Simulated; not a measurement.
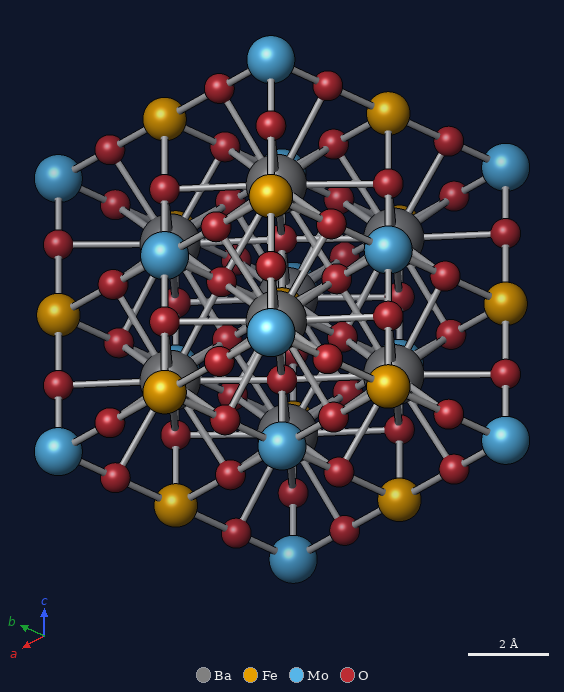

Reference structure: solid Ba2FeMoO6 (set up in Fm-3m). The picture is a ball-and-stick view of the conventional cell (4 times the calculation's cell), seen from a free direction. Lengths and directions refer to the drawn axes.

These are results of DFT PBEsol, scalar-relativistic, plane waves, PAW, not measurements. Settings: plane-wave cutoff 420 eV; k-point mesh 8 × 8 × 8; occupations gaussian; smearing width 0.1 eV; collinear spin.

Now this is done to it. The volume is changed by −12.0 %. The atoms are relaxed in that cell.

Input
```yaml
crystal:
  lattice:
    - [0.0, 3.8388068517, 3.8388068517]
    - [3.8388068517, 0.0, 3.8388068517]
    - [3.8388068517, 3.8388068517, 0.0]
  atoms:
    - { symbol: Ba, position: [0.25, 0.25, 0.25] }
    - { symbol: Ba, position: [0.75, 0.75, 0.75] }
    - { symbol: Fe, position: [0.5, 0.5, 0.5], spin: 3.86 }
    - { symbol: Mo, position: [0.0, 0.0, 0.0], spin: -0.17 }
    - { symbol: O, position: [0.7543493338, 0.2456506662, 0.2456506662] }
    - { symbol: O, position: [0.2456506662, 0.7543493338, 0.2456506662] }
    - { symbol: O, position: [0.2456506662, 0.7543493338, 0.7543493338] }
    - { symbol: O, position: [0.7543493338, 0.2456506662, 0.7543493338] }
    - { symbol: O, position: [0.2456506662, 0.2456506662, 0.7543493338] }
    - { symbol: O, position: [0.7543493338, 0.7543493338, 0.2456506662] }
basis:
  ecutwfc: 420
kpoints:
  mp_grid: { grid: [8, 8, 8] }
hamiltonian:
  xc: pbesol
scf:
  occupations: { method: gaussian, width: 0.1 }
output:
  forces: true
  stress: true
  eigenvalues: true
  populations: true
  write_density: true
  write_potential: true
  elf: true
  volumetric_format: npy
magnetization:
  spin_polarized: true
relax:
  adjacent_minimum: "off"
  f_tol: 0.01
  max_steps: 30
```

Run as
```bash
dft run input.yaml --threads 2 --pin off --max-ram 5120MiB --backend cpu --events-out ev --progress --plain --runs-dir out
```

What does the calculation give for the changed structure?

The volume changes by −12.0 %, with a = b = c 8.012 → 7.678 Å (−4.2 %). The largest moves relative to the cell, 0.066 Å, are those of O5, O6, O7, O8, O9 and O10. O7 goes along −a. Ba and Mo and Fe stay in place. Near-neighbour distances before and after: Fe–O 2.064 → 1.912 Å, Ba–O 2.833 → 2.714 Å, Mo–O 1.942 → 1.927 Å. The space group stays Fm-3m (No. 225). The energy rises by 81.4 meV per atom. The pressure goes from 0.0 to 13.3 GPa. The absolute magnetisation per cell goes from 4.63 to 0.00 μB (net moment 4.00 and 0.00 μB). The metal becomes gapped: the gap on the k-mesh opens to 0.48 eV.

The changed structure in the same view:

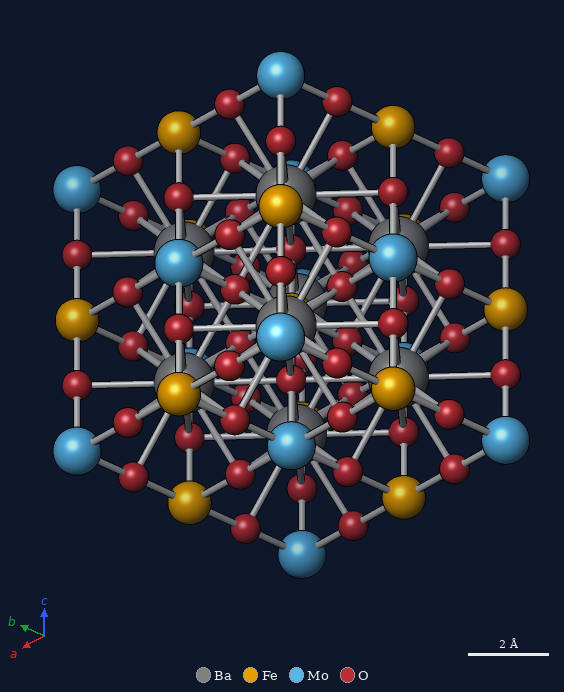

Timing: of two timed runs behind this (inputs of 10 atoms), the shorter took 1.8 min of wall time and the longer 1.9 min, on 2 threads of Intel Xeon Platinum 8259CL (Skylake/Cascade Lake). Of these: PBEsol relaxation, 1.8 min. The hosts were shared, and the program was a development build.
